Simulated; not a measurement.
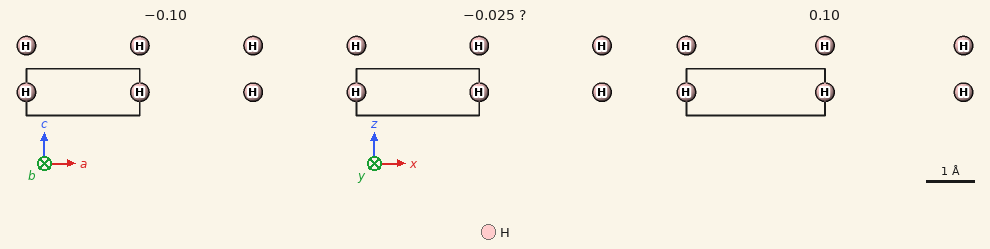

Energy scan for crystalline H (P4/mmm), in which the cell is strained along x alone, with the atoms kept at their fractional coordinates. x, y and z are the Cartesian axes of the input. The picture is a ball-and-stick view of the cell of the calculation, repeated 1 × 1 × 1 with one cell outlined, repeated 2 × 2 × 2 with one cell outlined, seen along the b axis.

These are results of an electronic-structure code, DFT PBEsol, scalar-relativistic, plane waves, PAW, not measurements. (plane-wave cutoff 420 eV; k-point mesh 10 × 10 × 26; occupations gaussian; smearing width 0.05 eV; no spin polarisation). Energies (free energies at the smearing named) are counted from the cell as listed in its source, which wasn't relaxed.

```json
{"strain": "−0.1000", "energy change (meV/atom)": "12.1"}
{"strain": "−0.0750", "energy change (meV/atom)": "8.3"}
{"strain": "−0.0500", "energy change (meV/atom)": "4.9"}
{"strain": "−0.0250", "energy change (meV/atom)": "?"}
{"strain": "0.0000", "energy change (meV/atom)": "0.0"}
{"strain": "0.0250", "energy change (meV/atom)": "−1.5"}
{"strain": "0.0500", "energy change (meV/atom)": "−2.6"}
{"strain": "0.0750", "energy change (meV/atom)": "−3.4"}
{"strain": "0.0875", "energy change (meV/atom)": "−3.7"}
{"strain": "0.1000", "energy change (meV/atom)": "−4.0"}
```

Estimate the missing energy from the other rows, and compare with the calculation.

A straight line between the two neighbours gives 2.5 meV/atom. A cubic through the four nearest rows (−0.0750, −0.0500, 0.0000, 0.0250) gives, with Lagrange weights, (−0.1667)(8.3) + (0.6667)(4.9) + (0.6667)(0.0) + (−0.1667)(−1.5) = 2.1 meV/atom. The calculation gives 2.1 meV/atom, so the cubic is right to the digits shown and the straight line 0.4 meV/atom too high, as the curve bends upwards here.

The whole profile:

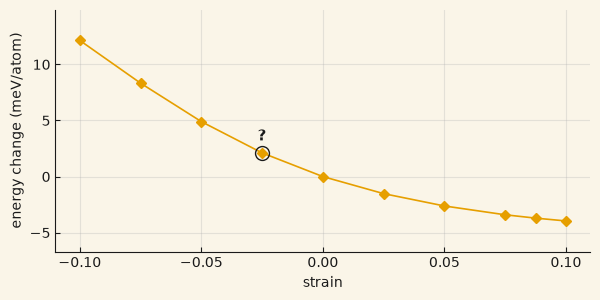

Timing: 10 of the runs behind this (PBEsol single point) needed 0.72 to 1.3 s of wall time each (median 1.2 s), on one thread (processor not recorded). The program was a development build.
